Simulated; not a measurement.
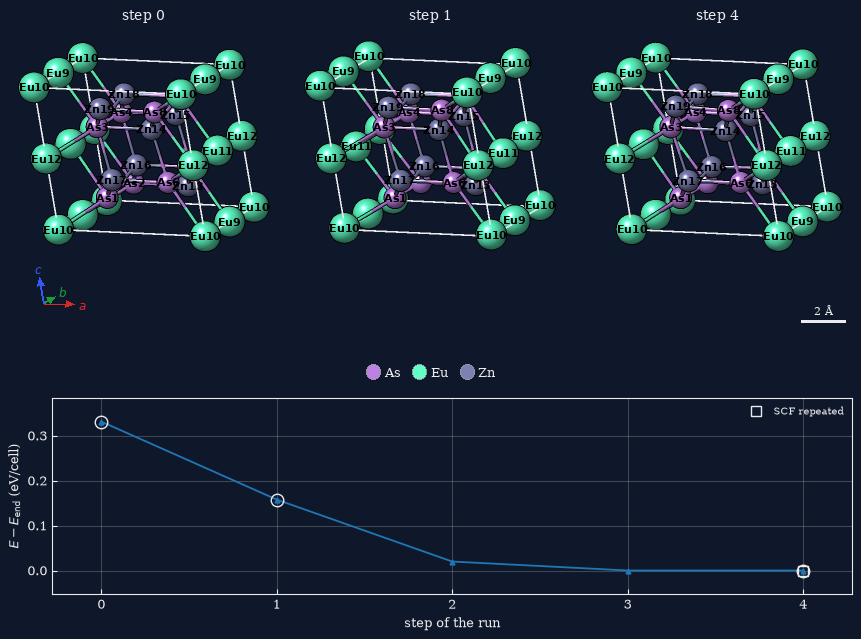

Frames of a relaxation of a defect cell of composition Eu4Zn7As8, marked on the history of the run. Style: ball-and-stick. Shown: the cell of the calculation, slightly off an axis.

Atoms near the defect were shaken at random by about 0.05 Å in each direction, so part of the fall in energy undoes that.

Level of theory: DFT PBE, scalar-relativistic, plane waves, PAW. (plane-wave cutoff 420 eV; k-point mesh 3 × 3 × 3; occupations gaussian; smearing width 0.05 eV; collinear spin; atoms relaxed in a fixed cell; force threshold 0.03 eV/Å; at most 40 steps)

### What happens along the run?

The energy falls by 0.331 eV per cell of the calculation in 3 accepted moves (4 points after the start). Largest force component: 0.6 eV/Å at the start, 0.02 eV/Å at the end. 1 step only repeated the SCF at the same geometry. The largest moves, 0.15 Å, are those of Zn atoms. By element the largest moves are Zn 0.15 Å, As 0.12 Å, Eu 0.05 Å. The lattice vectors keep their values. Near-neighbour distances that change, for instance: As–Zn 2.687 → 2.530 Å, As–Eu 3.160 → 3.027 Å, As–Zn 2.635 → 2.516 Å, As–Zn 2.648 → 2.530 Å. Bond angles that change, for instance: As–Zn–As 107.2° → 113.6°, Zn–As–Zn 114.5° → 108.2°, As–Zn–As 112.5° → 106.5°. The run took 9.2 min on 8 threads of AMD EPYC 7R43 64-Core Processor (Zen 3) (shared host), peak memory 4.2 GiB. From step 0 to 1: Eu atoms move most (0.16 Å), energy −0.174 eV per cell of the calculation. From step 1 to 4: an Eu atom moves most (0.13 Å), energy −0.158 eV per cell of the calculation.

Limits of the set-up: the periodic images lie only 7.0 Å apart, so the values are limited by the cell's size; 4f states are treated without a Hubbard U.
